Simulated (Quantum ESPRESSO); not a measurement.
**BaTiO₃: single-point calculation (part 1 of 2)**

The run: single-point calculation of BaTiO₃ (R3m, 5 atoms in the cell). Method and program: Kohn-Sham DFT of a periodic cell, LDA, GBRV 1.5 LDA, no spin polarisation (Quantum ESPRESSO 7.5).

The structure derives from an entry of the Crystallography Open Database. The volume is scaled by 1.04.

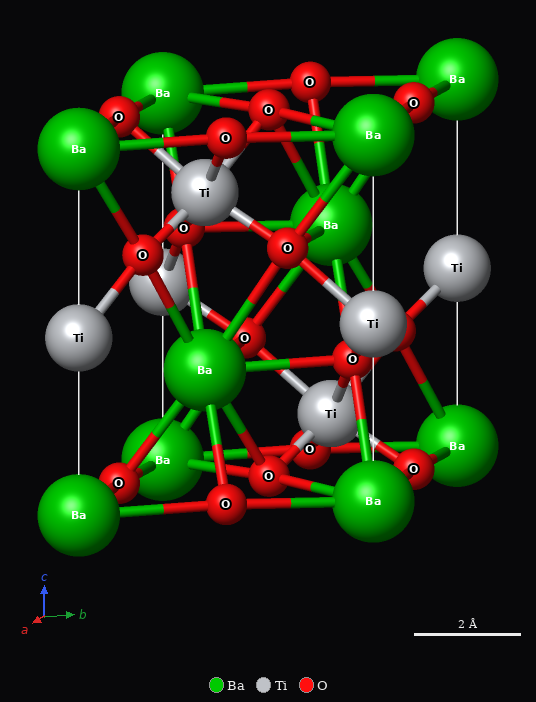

Figure 1. The structure (ball-and-stick view of the cell 3 times as large as that of the calculation, set on its symmetry axes, seen slightly off an axis).

### Key numbers

| quantity | value |
| --- | --- |
| outcome | converged |
| space group (tolerance 0.01 Å) | R3m (160) |
| electrons treated | 40 |
| free energy | −3907.5269 eV |
| Fermi energy | 10.607 eV |
| gap on the k-point mesh | 2.30 eV |
| pressure | −10.73 GPa |
| largest force (length of the vector) | 0.348 eV/Å |
| hardware | 2 threads of Intel Xeon @ 2.50GHz (Skylake/Cascade Lake), 12 GiB of memory available, shared host |
| wall time | 39 s (CPU time 78 s) |
| peak memory | 0.5 GiB |

### Notes

Notes on the run: negative rho. The cell is under a tension of 10.7 GPa at this level, so it is not at its equilibrium volume.

### Input
```
&CONTROL
  calculation = 'scf'
  prefix = 'pwscf'
  outdir = './tmp'
  pseudo_dir = './pseudo'
  tprnfor = .true.
  tstress = .true.
  disk_io = 'nowf'
/
&SYSTEM
  ibrav = 0
  nat = 5
  ntyp = 3
  ecutwfc = 45
  ecutrho = 360
  nbnd = 28
  occupations = 'smearing'
  smearing = 'fd'
  degauss = 0.00367493
/
&ELECTRONS
  conv_thr = 1d-09
  electron_maxstep = 120
  mixing_beta = 0.5
/
ATOMIC_SPECIES
Ba   137.3270 ba_lda_v1.uspp.F.UPF
Ti    47.8670 ti_lda_v1.4.uspp.F.UPF
O     15.9990 o_lda_v1.2.uspp.F.UPF
CELL_PARAMETERS angstrom
   2.8645730673    1.6538620315    2.3489021694
  -2.8645730673    1.6538620315    2.3489021694
   0.0000000000   -3.3077240631    2.3489021694
ATOMIC_POSITIONS crystal
Ba     0.0000000000    0.0000000000    0.0000000000
Ti     0.4845000000    0.4845000000    0.4845000000
O      0.5086000000    0.0175000000    0.5086000000
O      0.0175000000    0.5086000000    0.5086000000
O      0.5086000000    0.5086000000    0.0175000000
K_POINTS automatic
7 7 7 0 0 0
```

Launch command:
```bash
OMP_NUM_THREADS=1 mpirun -n 2 pw.x -nk 2 -in pw.in > pw.out
```

### What the program printed
```
This program is part of the open-source Quantum ESPRESSO suite
     for quantum simulation of materials; please cite
         "P. Giannozzi et al., J. Phys.:Condens. Matter 21 395502 (2009);
         "P. Giannozzi et al., J. Phys.:Condens. Matter 29 465901 (2017);
         "P. Giannozzi et al., J. Chem. Phys. 152 154105 (2020);
          URL
     in publications or presentations arising from this work. More details at

     Message from routine setup:
     using ibrav=0 with symmetry is DISCOURAGED, use correct ibrav instead

     K-points division:     npool     =       2
     Subspace diagonalization in iterative solution of the eigenvalue problem:
     a serial algorithm will be used

     G-vector sticks info
     --------------------
     sticks:   dense  smooth     PW     G-vecs:    dense   smooth      PW
     Sum        1685     845    241                51987    18355    2945

     Using Slab Decomposition

     bravais-lattice index     =            0
     lattice parameter (alat)  =       7.6664  a.u.
     unit-cell volume          =     450.5801 (a.u.)^3
     number of atoms/cell      =            5
     number of atomic types    =            3
     number of electrons       =        40.00
     number of Kohn-Sham states=           28
     kinetic-energy cutoff     =      45.0000  Ry
     charge density cutoff     =     360.0000  Ry
     scf convergence threshold =      1.0E-09
     mixing beta               =       0.5000
     number of iterations used =            8  plain     mixing
     Exchange-correlation= SLA  PZ   NOGX NOGC
                           (   1   1   0   0   0   0   0)

     celldm(1)=   7.666416  celldm(2)=   0.000000  celldm(3)=   0.000000
     celldm(4)=   0.000000  celldm(5)=   0.000000  celldm(6)=   0.000000

     crystal axes: (cart. coord. in units of alat)
               a(1) = (   0.706100   0.407667   0.578990 )
               a(2) = (  -0.706100   0.407667   0.578990 )
               a(3) = (   0.000000  -0.815334   0.578990 )

     reciprocal axes: (cart. coord. in units 2 pi/alat)
               b(1) = (  0.708115  0.408830  0.575715 )
               b(2) = ( -0.708115  0.408830  0.575715 )
               b(3) = ( -0.000000 -0.817660  0.575715 )

     PseudoPot. # 1 for Ba read from file:
     ba_lda_v1.uspp.F.UPF
     Pseudo is Ultrasoft + core correction, Zval = 10.0
     Generated by new atomic code, or converted to UPF format
     Using radial grid of  907 points,  7 beta functions with:
                l(1) =   0
                l(2) =   0
                l(3) =   1
                l(4) =   1
                l(5) =   2
                l(6) =   2
                l(7) =   3
     Q(r) pseudized with  6 coefficients,  rinner =    1.700   1.700   1.700
                                                       1.700   1.700   1.700
                                                       1.700

     PseudoPot. # 2 for Ti read from file:
     ti_lda_v1.4.uspp.F.UPF
     Pseudo is Ultrasoft + core correction, Zval = 12.0
     Generated by new atomic code, or converted to UPF format
     Using radial grid of  851 points,  6 beta functions with:
                l(1) =   0
                l(2) =   0
                l(3) =   1
                l(4) =   1
                l(5) =   2
                l(6) =   2
     Q(r) pseudized with  6 coefficients,  rinner =    1.000   1.000   1.000
                                                       1.000   1.000

     PseudoPot. # 3 for O  read from file:
     o_lda_v1.2.uspp.F.UPF
     Pseudo is Ultrasoft + core correction, Zval =  6.0
     Generated by new atomic code, or converted to UPF format
     Using radial grid of  737 points,  5 beta functions with:
                l(1) =   0
                l(2) =   0
                l(3) =   1
                l(4) =   1
                l(5) =   2
     Q(r) pseudized with  8 coefficients,  rinner =    0.900   0.900   0.900
                                                       0.900   0.900

     atomic species   valence    mass     pseudopotential
     Ba               10.00   137.32700     Ba( 1.00)
     Ti               12.00    47.86700     Ti( 1.00)
     O                 6.00    15.99900     O ( 1.00)

      6 Sym. Ops. (no inversion) found

   Cartesian axes

     site n.     atom                  positions (alat units)
         1        Ba     tau(   1) = (   0.0000000   0.0000000   0.0000000  )
         2        Ti     tau(   2) = (   0.0000000  -0.0000000   0.8415626  )
         3        O      tau(   3) = (   0.3467658  -0.2002053   0.5990814  )
         4        O      tau(   4) = (  -0.3467658  -0.2002053   0.5990814  )
         5        O      tau(   5) = (   0.0000000   0.4004107   0.5990814  )

     number of k points=    44  Fermi-Dirac smearing, width (Ry)=  0.0037
                       cart. coord. in units 2pi/alat
        k(    1) = (   0.0000000   0.0000000   0.0000000), wk =   0.0058309
        k(    2) = (  -0.0000000  -0.1168086   0.0822450), wk =   0.0349854
        k(    3) = (  -0.0000000  -0.2336173   0.1644899), wk =   0.0349854
        k(    4) = (  -0.0000000  -0.3504259   0.2467349), wk =   0.0349854
        k(    5) = (  -0.1011593  -0.0584043   0.1644899), wk =   0.0349854
        k(    6) = (  -0.1011593  -0.1752130   0.2467349), wk =   0.0699708
        k(    7) = (  -0.1011593  -0.2920216   0.3289799), wk =   0.0699708
        k(    8) = (  -0.1011593   0.4088302  -0.1644899), wk =   0.0699708
        k(    9) = (  -0.1011593   0.2920216  -0.0822450), wk =   0.0699708
        k(   10) = (  -0.1011593   0.1752130   0.0000000), wk =   0.0349854
        k(   11) = (  -0.2023185  -0.1168086   0.3289799), wk =   0.0349854
        k(   12) = (  -0.2023185  -0.2336173   0.4112248), wk =   0.0699708
        k(   13) = (  -0.2023185   0.4672346  -0.0822450), wk =   0.0699708
        k(   14) = (  -0.2023185   0.3504259   0.0000000), wk =   0.0349854
        k(   15) = (  -0.3034778  -0.1752130   0.4934698), wk =   0.0349854
        k(   16) = (  -0.3034778   0.5256389   0.0000000), wk =   0.0349854
        k(   17) = (   0.0000000  -0.0000000   0.2467349), wk =   0.0116618
        k(   18) = (   0.0000000  -0.1168086   0.3289799), wk =   0.0349854
        k(   19) = (   0.0000000  -0.2336173   0.4112248), wk =   0.0349854
        k(   20) = (   0.0000000   0.4672346  -0.0822450), wk =   0.0349854
        k(   21) = (   0.0000000   0.3504259   0.0000000), wk =   0.0349854
        k(   22) = (   0.0000000   0.2336173   0.0822450), wk =   0.0349854
        k(   23) = (  -0.1011593  -0.0584043   0.4112248), wk =   0.0349854
        k(   24) = (  -0.1011593  -0.1752130   0.4934698), wk =   0.0699708
        k(   25) = (  -0.1011593   0.5256389   0.0000000), wk =   0.0699708
        k(   26) = (  -0.1011593   0.4088302   0.0822450), wk =   0.0699708
        k(   27) = (  -0.1011593   0.2920216   0.1644899), wk =   0.0699708
        k(   28) = (  -0.2023185  -0.1168086   0.5757148), wk =   0.0349854
        k(   29) = (  -0.2023185   0.5840432   0.0822450), wk =   0.0699708
        k(   30) = (  -0.2023185   0.4672346   0.1644899), wk =   0.0699708
        k(   31) = (  -0.2023185   0.3504259   0.2467349), wk =   0.0699708
        k(   32) = (   0.4046370   0.2336173  -0.4112248), wk =   0.0349854
        k(   33) = (   0.4046370   0.1168086  -0.3289799), wk =   0.0699708
        k(   34) = (   0.3034778   0.1752130  -0.2467349), wk =   0.0349854
        k(   35) = (   0.0000000  -0.0000000   0.4934698), wk =   0.0116618
        k(   36) = (   0.0000000  -0.1168086   0.5757148), wk =   0.0349854
        k(   37) = (   0.0000000   0.5840432   0.0822450), wk =   0.0349854
        k(   38) = (   0.0000000   0.4672346   0.1644899), wk =   0.0349854
        k(   39) = (  -0.1011593  -0.0584043   0.6579597), wk =   0.0349854
        k(   40) = (  -0.1011593   0.6424475   0.1644899), wk =   0.0699708
        k(   41) = (  -0.1011593   0.5256389   0.2467349), wk =   0.0699708
        k(   42) = (   0.5057963   0.2920216  -0.3289799), wk =   0.0349854
        k(   43) = (   0.0000000   0.0000000   0.7402047), wk =   0.0116618
        k(   44) = (   0.0000000   0.7008518   0.2467349), wk =   0.0349854

     Dense  grid:    51987 G-vectors     FFT dimensions: (  48,  48,  48)

     Smooth grid:    18355 G-vectors     FFT dimensions: (  36,  36,  36)

     Check: negative core charge=   -0.000007

     Initial potential from superposition of free atoms

     starting charge      38.9872, renormalised to      40.0000

     negative rho (up, down):  1.021E-01 0.000E+00
     Starting wfcs are   35 randomized atomic wfcs

     Self-consistent Calculation

     iteration #  1     ecut=    45.00 Ry     beta= 0.50
     Davidson diagonalization with overlap
     ethr =  1.00E-02,  avg # of iterations =  2.0

     negative rho (up, down):  9.646E-02 0.000E+00

     total energy              =    -286.90952436 Ry
     estimated scf accuracy    <       0.69228173 Ry

     iteration #  2     ecut=    45.00 Ry     beta= 0.50
     Davidson diagonalization with overlap
     ethr =  1.73E-03,  avg # of iterations =  2.0

     negative rho (up, down):  9.492E-02 0.000E+00

     total energy              =    -286.73277772 Ry
     estimated scf accuracy    <       2.76549677 Ry

     iteration #  3     ecut=    45.00 Ry     beta= 0.50
     Davidson diagonalization with overlap
     ethr =  1.73E-03,  avg # of iterations =  2.0

     negative rho (up, down):  9.339E-02 0.000E+00

     total energy              =    -287.19556526 Ry
     estimated scf accuracy    <       0.09817846 Ry

     iteration #  4     ecut=    45.00 Ry     beta= 0.50
     Davidson diagonalization with overlap
     ethr =  2.45E-04,  avg # of iterations =  1.5

     negative rho (up, down):  9.142E-02 0.000E+00

     total energy              =    -287.19401442 Ry
     estimated scf accuracy    <       0.02135756 Ry

     iteration #  5     ecut=    45.00 Ry     beta= 0.50
     Davidson diagonalization with overlap
     ethr =  5.34E-05,  avg # of iterations =  2.3

     negative rho (up, down):  9.123E-02 0.000E+00

     total energy              =    -287.19776216 Ry
     estimated scf accuracy    <       0.00070056 Ry

     iteration #  6     ecut=    45.00 Ry     beta= 0.50
     Davidson diagonalization with overlap
     ethr =  1.75E-06,  avg # of iterations =  6.5

     negative rho (up, down):  9.116E-02 0.000E+00

     total energy              =    -287.19792212 Ry
     estimated scf accuracy    <       0.00003246 Ry

     iteration #  7     ecut=    45.00 Ry     beta= 0.50
     Davidson diagonalization with overlap
     ethr =  8.12E-08,  avg # of iterations =  1.6

     negative rho (up, down):  9.116E-02 0.000E+00

     total energy              =    -287.19792769 Ry
     estimated scf accuracy    <       0.00000045 Ry

     iteration #  8     ecut=    45.00 Ry     beta= 0.50
     Davidson diagonalization with overlap
     ethr =  1.12E-09,  avg # of iterations =  2.5

     negative rho (up, down):  9.116E-02 0.000E+00

     total energy              =    -287.19792783 Ry
     estimated scf accuracy    <       0.00000001 Ry

     iteration #  9     ecut=    45.00 Ry     beta= 0.50
     Davidson diagonalization with overlap
     ethr =  3.11E-11,  avg # of iterations =  2.9

     negative rho (up, down):  9.116E-02 0.000E+00

     total energy              =    -287.19792783 Ry
     estimated scf accuracy    <       0.00000001 Ry

     iteration # 10     ecut=    45.00 Ry     beta= 0.50
     Davidson diagonalization with overlap
     ethr =  3.11E-11,  avg # of iterations =  1.0

     negative rho (up, down):  9.116E-02 0.000E+00

     End of self-consistent calculation

          k = 0.0000 0.0000 0.0000 (  2307 PWs)   bands (ev):

   -46.3695 -22.9361 -22.9361 -22.9344 -15.2982  -6.9932  -6.2811  -6.2811
    -0.4447  -0.4447  -0.4431   7.1714   7.1749   7.1749   8.1271   8.1271
     8.3602   8.8640   8.9937   8.9937  11.6357  11.6357  11.7737  13.6829
    13.6829  14.3626  14.3626  16.2048

          k =-0.0000-0.1168 0.0822 (  2304 PWs)   bands (ev):

   -46.3693 -22.9438 -22.9357 -22.9345 -15.2801  -7.0000  -6.2743  -6.2726
    -0.4174  -0.4160  -0.3706   6.8507   7.1240   7.1303   7.9121   7.9350
     8.2356   8.5499   8.9084   8.9357  11.6695  11.9238  11.9296  13.6804
    14.1414  14.7140  14.7267  16.6854

          k =-0.0000-0.2336 0.1645 (  2304 PWs)   bands (ev):

   -46.3691 -22.9621 -22.9349 -22.9338 -15.2388  -7.0691  -6.2589  -6.1875
    -0.3544  -0.3513  -0.2087   6.1742   6.9603   6.9727   7.5826   7.6144
     7.9627   8.0748   8.6630   8.7295  11.7327  12.4463  12.5377  13.6715
    14.8321  15.5120  15.6438  17.6552

          k =-0.0000-0.3504 0.2467 (  2292 PWs)   bands (ev):

   -46.3689 -22.9767 -22.9343 -22.9331 -15.2051  -7.1592  -6.2464  -6.0722
    -0.3020  -0.2973  -0.0810   5.6655   6.7845   6.7965   7.3785   7.3919
     7.7885   7.8179   8.4762   8.5988  11.7761  12.9124  13.0059  13.6525
    15.2042  16.2016  16.5904  17.5553

          k =-0.1012-0.0584 0.1645 (  2287 PWs)   bands (ev):

   -46.3692 -22.9437 -22.9431 -22.9347 -15.2632  -6.9856  -6.2796  -6.2614
    -0.4498  -0.3878  -0.2810   6.6794   6.9697   7.0978   7.5593   7.7905
     8.2280   8.3685   8.8327   8.8748  11.8961  11.9458  12.1047  13.9026
    14.3875  15.0246  15.0839  16.9750

          k =-0.1012-0.1752 0.2467 (  2294 PWs)   bands (ev):

   -46.3690 -22.9616 -22.9425 -22.9340 -15.2245  -7.0096  -6.2567  -6.2062
    -0.4158  -0.3213  -0.1866   6.1151   6.7739   6.9689   7.0779   7.5105
     7.8891   8.3040   8.5988   8.7401  11.9553  12.4816  12.5745  13.9587
    15.0651  15.7315  15.9893  17.7394

          k =-0.1012-0.2920 0.3290 (  2297 PWs)   bands (ev):

   -46.3688 -22.9762 -22.9418 -22.9333 -15.1928  -7.0728  -6.2362  -6.1102
    -0.3495  -0.2649  -0.1527   5.6369   6.6079   6.7880   6.8020   7.3638
     7.8159   8.1746   8.4511   8.5642  11.9873  12.9243  13.0155  13.9474
    15.4609  16.3797  16.9329  17.8212

          k =-0.1012 0.4088-0.1645 (  2295 PWs)   bands (ev):
```
